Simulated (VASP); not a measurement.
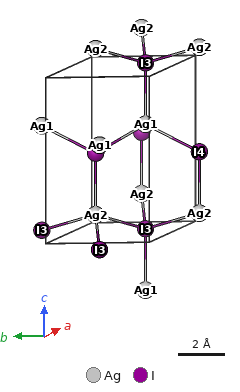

Solid AgI (set up in P6_3mc), before the relaxation. Style: ball-and-stick. Shown: the cell of the calculation, from a free direction.

The run lets cell and atoms move.

All numbers below come from VASP, Kohn-Sham DFT of a periodic cell, PBE, VASP PAW PBE potentials, minimal.

Input file:
```
SYSTEM = AgI
PREC = Accurate
ENCUT = 300
EDIFF = 1E-6
ISMEAR = 0
SIGMA = 0.03
LREAL = .FALSE.
LASPH = .TRUE.
NELM = 80
ALGO = Normal
ISIF = 3
LWAVE = .FALSE.
LCHARG = .FALSE.
GGA = PE
IBRION = 2
NSW = 90
EDIFFG = -0.01
```

Run as
```bash
cat potpaw_PBE.64/Ag/POTCAR potpaw_PBE.64/I/POTCAR > POTCAR
mpirun -np 1 vasp_std > vasp.out
```

The structure:
```
Ag I
1.0
     4.59000    0.00000    0.00000
    -2.29500    3.97506    0.00000
     0.00000    0.00000    7.52000
Ag I
2 2
Direct
  0.66667 0.33333 0.63000
  0.33333 0.66667 0.13000
  0.66667 0.33333 0.00000
  0.33333 0.66667 0.50000
```

### Where does the relaxation end?

Over 11 geometry steps the energy falls by 42.7 meV per cell of the calculation. The largest force component goes from 0.08 to 0.0043 eV/Å. Pressure: 1.68 GPa at the start and 0.00 GPa at the end. The largest moves relative to the cell, 0.021 Å, are those of Ag1, Ag2, I3 and I4. I3 goes along +c. By element the largest moves are I 0.021 Å, Ag 0.021 Å. Cell: a = b 4.590 → 4.685 Å (+2.1 %), c 7.520 → 7.646 Å (+1.7 %). Volume +5.9 %. Among the contacts that change: Ag1–I3 2.782 → 2.872 Å, Ag1–I4 2.825 → 2.867 Å. The space group stays P6_3mc (No. 186). It ran on 1 thread of Intel(R) Xeon(R) Platinum 8488C (Sapphire Rapids) (shared host).

History of the run:

```json
{"step": "0", "E − E(0), meV/atom": "0.00", "largest force component, eV/Å": "0.0802", "pressure, GPa": "1.68", "volume, Å³/atom": "34.302"}
{"step": "1", "E − E(0), meV/atom": "-10.39", "largest force component, eV/Å": "0.0258", "pressure, GPa": "0.12", "volume, Å³/atom": "36.122"}
{"step": "2", "E − E(0), meV/atom": "-10.48", "largest force component, eV/Å": "0.0224", "pressure, GPa": "0.02", "volume, Å³/atom": "36.288"}
{"step": "3", "E − E(0), meV/atom": "-10.48", "largest force component, eV/Å": "0.0216", "pressure, GPa": "0.02", "volume, Å³/atom": "36.329"}
{"step": "4", "E − E(0), meV/atom": "-10.47", "largest force component, eV/Å": "0.0201", "pressure, GPa": "-0.01", "volume, Å³/atom": "36.410"}
{"step": "5", "E − E(0), meV/atom": "-10.50", "largest force component, eV/Å": "0.0185", "pressure, GPa": "-0.06", "volume, Å³/atom": "36.409"}
{"step": "6", "E − E(0), meV/atom": "-10.56", "largest force component, eV/Å": "0.0138", "pressure, GPa": "-0.05", "volume, Å³/atom": "36.406"}
{"step": "7", "E − E(0), meV/atom": "-10.64", "largest force component, eV/Å": "0.0041", "pressure, GPa": "-0.05", "volume, Å³/atom": "36.400"}
{"step": "8", "E − E(0), meV/atom": "-10.63", "largest force component, eV/Å": "0.0126", "pressure, GPa": "-0.04", "volume, Å³/atom": "36.388"}
{"step": "9", "E − E(0), meV/atom": "-10.66", "largest force component, eV/Å": "0.0044", "pressure, GPa": "-0.04", "volume, Å³/atom": "36.394"}
{"step": "10", "E − E(0), meV/atom": "-10.62", "largest force component, eV/Å": "0.0034", "pressure, GPa": "0.12", "volume, Å³/atom": "36.180"}
{"step": "11", "E − E(0), meV/atom": "-10.67", "largest force component, eV/Å": "0.0043", "pressure, GPa": "0.00", "volume, Å³/atom": "36.329"}
```

The end point in the same view:

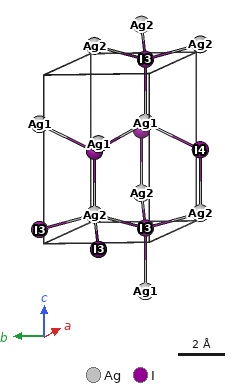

Run time: the PBE cell relaxation behind this (4 atoms in its input) took 88 s of wall time on one MPI rank of Intel Xeon Platinum 8488C (Sapphire Rapids). The machine was shared with other jobs, which can slow a run.
